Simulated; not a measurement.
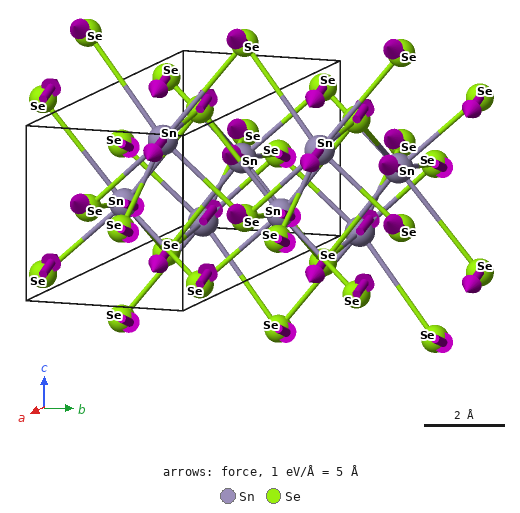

Starting geometry of solid SnSe (set up in Pnma) with the computed forces as purple arrows. Style: ball-and-stick. Shown: the cell of the calculation, repeated 1 × 2 × 1 with one cell outlined, slightly off an axis.

The run lets cell and atoms move.

Method: Kohn-Sham DFT of a periodic cell, PBEsol with D3(BJ), built-in PAW.

Input
```yaml
crystal:
  lattice:
    - [11.42, 0.0, 0.0]
    - [0.0, 4.19, 0.0]
    - [0.0, 0.0, 4.46]
  atoms:
    - { symbol: Sn, position: [0.877, 0.75, 0.909] }
    - { symbol: Sn, position: [0.623, 0.25, 0.409] }
    - { symbol: Sn, position: [0.377, 0.75, 0.591] }
    - { symbol: Sn, position: [0.123, 0.25, 0.091] }
    - { symbol: Se, position: [0.643, 0.75, 0.984] }
    - { symbol: Se, position: [0.857, 0.25, 0.484] }
    - { symbol: Se, position: [0.143, 0.75, 0.516] }
    - { symbol: Se, position: [0.357, 0.25, 0.016] }
hamiltonian:
  xc: pbesol
  pseudopotentials: { kind: paw }
  dispersion: d3bj
kpoints:
  mp_grid: { grid: [3, 6, 6] }
scf:
  occupations: { method: fermi_dirac, width: 0.05 }
output:
  forces: true
  stress: true
relax:
  f_tol: 0.01
  max_steps: 40
  cell: { stress_tol: 0.05 }
```

Launched with:
```bash
dft run input.yaml --threads 4 --pin off --max-ram 11264MiB --backend cpu --events-out ev --progress --plain --runs-dir out
```

> Is this structure relaxed? If not, where do the atoms go?

It isn't relaxed: the largest force vector, on Sn atoms, is 0.24 eV/Å. The final displacements follow the starting forces only in part (cosine between the two patterns 0.46). The largest moves relative to the cell, 0.10 Å, are those of Sn atoms. By element the largest moves are Sn 0.10 Å, Se 0.03 Å. The drawn cell changes as follows: a 11.420 → 11.230 Å (−1.7 %), b 4.190 → 4.110 Å (−1.9 %), c 4.460 → 4.243 Å (−4.9 %); the volume changes by −8.2 %. Near-neighbour distances that change, for instance: Se–Sn 3.319 → 3.138 Å, Se–Sn 3.507 → 3.370 Å, Se–Sn 2.693 → 2.732 Å, Se–Sn 2.834 → 2.803 Å. Among the angles between lasting bonds that change: Se–Sn–Se 90.2° → 87.8°. The space group stays Pnma (No. 62). After 5 accepted moves (7 points after the start) the energy has fallen by 0.220 eV per cell of the calculation. The largest force component goes from 0.23 to 0.007 eV/Å. Pressure: −2.61 GPa at the start and 0.01 GPa at the end. The line search rejected the trial step at point 3 of the run, counted from 0. The SCF was repeated once at an unchanged geometry on a basis and grid sized afresh for the cell, which shifted the energy by 3.1 meV per cell of the calculation at most. Cost: 62 s on 4 threads of Intel(R) Xeon(R) Processor @ 2.70GHz (shared host), peak memory 0.94 GiB.
